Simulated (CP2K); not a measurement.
## Energy of AlNi along an even scaling of the cell

System: AlNi (2 atoms in the cell).
Method: Kohn-Sham DFT of a periodic cell, PBEsol, GTH-PBE with UZH-TZVP basis (short-range sets on d metals), spin-polarised (CP2K 2026.2).

The 6 runs differ only in the geometry, by an even scaling of the cell at fixed fractional positions. The structure derives from a Materials Project entry.

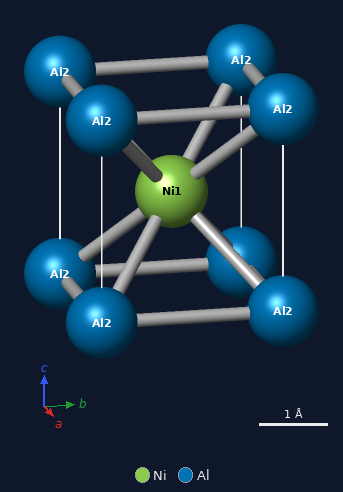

Figure 1. The structure of run 4 (ball-and-stick view of the cell of the calculation, seen slightly off an axis; atoms are numbered from 1 in the order of the input). An atom can appear more than once, as a periodic image.

## Input of run 4
```
&GLOBAL
  PROJECT alni_eos
  RUN_TYPE ENERGY_FORCE
  PRINT_LEVEL LOW
&END GLOBAL
&FORCE_EVAL
  METHOD QS
  STRESS_TENSOR ANALYTICAL
  &DFT
    BASIS_SET_FILE_NAME BASIS_MOLOPT_UCL
    BASIS_SET_FILE_NAME BASIS_MOLOPT_UZH
    POTENTIAL_FILE_NAME GTH_POTENTIALS
    UKS T
    MULTIPLICITY 2
    WFN_RESTART_FILE_NAME previous-RESTART.kp
    &MGRID
      CUTOFF 600
      REL_CUTOFF 60
      NGRIDS 5
    &END MGRID
    &QS
      METHOD GPW
      EPS_DEFAULT 1.0E-10
    &END QS
    &KPOINTS
      SCHEME MONKHORST-PACK 10 10 9
      GAMMA_CENTERED T
      SYMMETRY T
      SYMMETRY_BACKEND SPGLIB
    &END KPOINTS
    &SCF
      SCF_GUESS RESTART
      EPS_SCF 1.0E-6
      MAX_SCF 150
      ADDED_MOS 13 14
      CHOLESKY OFF
      EPS_EIGVAL 1.0E-7
      &DIAGONALIZATION ON
        ALGORITHM STANDARD
      &END DIAGONALIZATION
      &MIXING ON
        METHOD PULAY_MIXING
        ALPHA 0.4
        BETA 1.5
        NBUFFER 6
      &END MIXING
      &SMEAR ON
        METHOD FERMI_DIRAC
        ELECTRONIC_TEMPERATURE 580.23
      &END SMEAR
    &END SCF
    &XC
      &XC_FUNCTIONAL
        &PBE
          PARAMETRIZATION PBESOL
        &END PBE
      &END XC_FUNCTIONAL
    &END XC
    &PRINT
      &KPOINTS ON
      &END KPOINTS
      &MULLIKEN ON
      &END MULLIKEN
      &MO ON
        ENERGIES T
        OCCUPATION_NUMBERS T
        &EACH
          QS_SCF 0
        &END EACH
        ADD_LAST NUMERIC
      &END MO
    &END PRINT
  &END DFT
  &SUBSYS
    &CELL
      ABC 2.7702224391 2.7702224390 3.1199566663
      ALPHA_BETA_GAMMA 90.0000000000 90.0000000000 90.4268186510
      PERIODIC XYZ
    &END CELL
    &COORD
      Ni  1.3747930802 1.3850727874 1.5599783331
      Al  0.0000000000 0.0000000000 0.0000000000
    &END COORD
    &KIND Ni
      BASIS_SET TZVP-MOLOPT-SR-GTH-q18
      POTENTIAL GTH-PBE-q18
      MAGNETIZATION 1.0
    &END KIND
    &KIND Al
      BASIS_SET TZVP-MOLOPT-PBE-GTH-q3
      POTENTIAL GTH-PBE-q3
      POTENTIAL_FILE_NAME POTENTIAL_UZH
    &END KIND
    &PRINT
      &ATOMIC_COORDINATES ON
      &END ATOMIC_COORDINATES
      &CELL ON
      &END CELL
    &END PRINT
  &END SUBSYS
  &PRINT
    &FORCES ON
    &END FORCES
    &STRESS_TENSOR ON
    &END STRESS_TENSOR
  &END PRINT
&END FORCE_EVAL
```

Command:
```bash
OMP_NUM_THREADS=1 cp2k.psmp -i alni_eos.inp -o alni_eos.out
```

Lattice vectors (Å) and fractional positions of run 4:
```
   2.770222    0.000000    0.000000
  -0.020636    2.770146    0.000000
   0.000000    0.000000    3.119957
Ni  0.500000  0.500000  0.500000
Al  0.000000  0.000000  0.000000
```

Run 5 has the same physical settings and fractional positions; its lattice vectors (Å) are:
```
   2.788211    0.000000    0.000000
  -0.020770    2.788134    0.000000
   0.000000    0.000000    3.140217
```

## Results, with one run withheld

| run | volume per atom (Å³) | free energy per atom, from the lowest run given (meV) | pressure (GPa) |
| --- | --- | --- | --- |
| 1 | 11.032 | 35.55 | 14.54 |
| 2 | 11.267 | 17.37 | 9.87 |
| 3 | 11.502 | 6.00 | 5.72 |
| 4 | 11.971 | 0.00 | −1.38 |
| 5 | 12.206 | ? | ? |
| 6 | 12.441 | 12.27 | −7.06 |

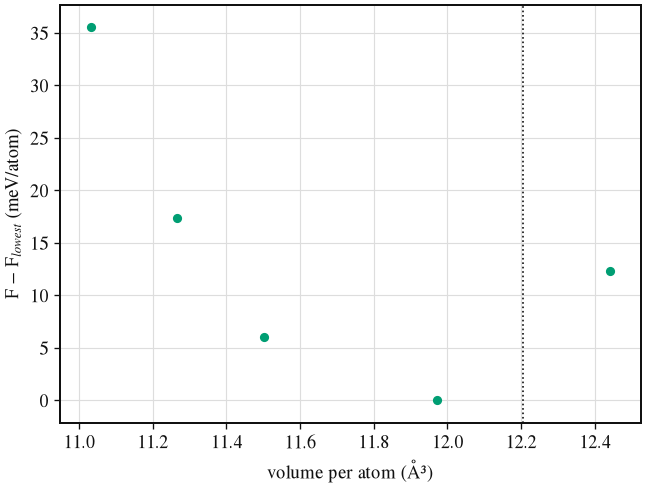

Figure 2. Free energy per atom of the runs given; the dotted line marks run 5.

Fit the runs given and predict run 5.

A cubic polynomial in V^(−2/3) (the Birch–Murnaghan form), fitted to the 5 runs given, misses them by at most 0.03 meV per atom. With x = V^(−2/3) − 0.19487 Å⁻², it reads F = 2.3771 + 2057.9 x + 3.8487e+05 x² + 1.5104e+06 x³ (meV per atom). At run 5 it gives 4.15 meV per atom, and the run itself gives 3.90. The slope of the fit gives a pressure −dF/dV of −4.24 GPa there, and the run prints −4.33 GPa. The two needn't agree exactly: the fit is approximate, and the printed stress is taken on a finite basis. The fit has its minimum at 11.872 Å³ per atom, where V d²F/dV² gives 165 GPa. Cell shape and fractional positions are held, so this is the stiffness under even scaling; the relaxed bulk modulus wasn't computed.

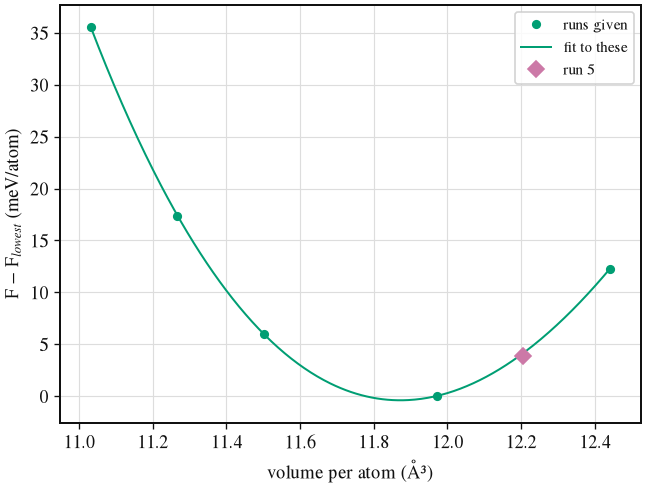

Figure 3. The fit and the withheld run.

## Some lines of the output (run 5)
```
[...]
 CELL| Volume [angstrom^3]:                                            24.411753
 CELL_REF| Volume [angstrom^3]:                                        24.411753
                        Smear method:                                FERMI_DIRAC
  Step     Update method      Time    Convergence         Total energy    Change
  Fermi energy:                                                 0.38927216907747
  Total energy:                                              -171.21672785154817
  Total energy (extrapolated to T->0):                       -171.21658597168118
 MO| E(Fermi):            0.389272 a.u.         10.592634 eV
 MO| Band gap:            0.060670 a.u.          1.650917 eV
```

Timing: 6 timed runs behind this (PBEsol single point; inputs of 2 atoms) needed 1.7 to 2.6 min of wall time each (median 2.3 min), on one thread of Arm Neoverse V2. The hosts were shared with other jobs, which can slow a run.
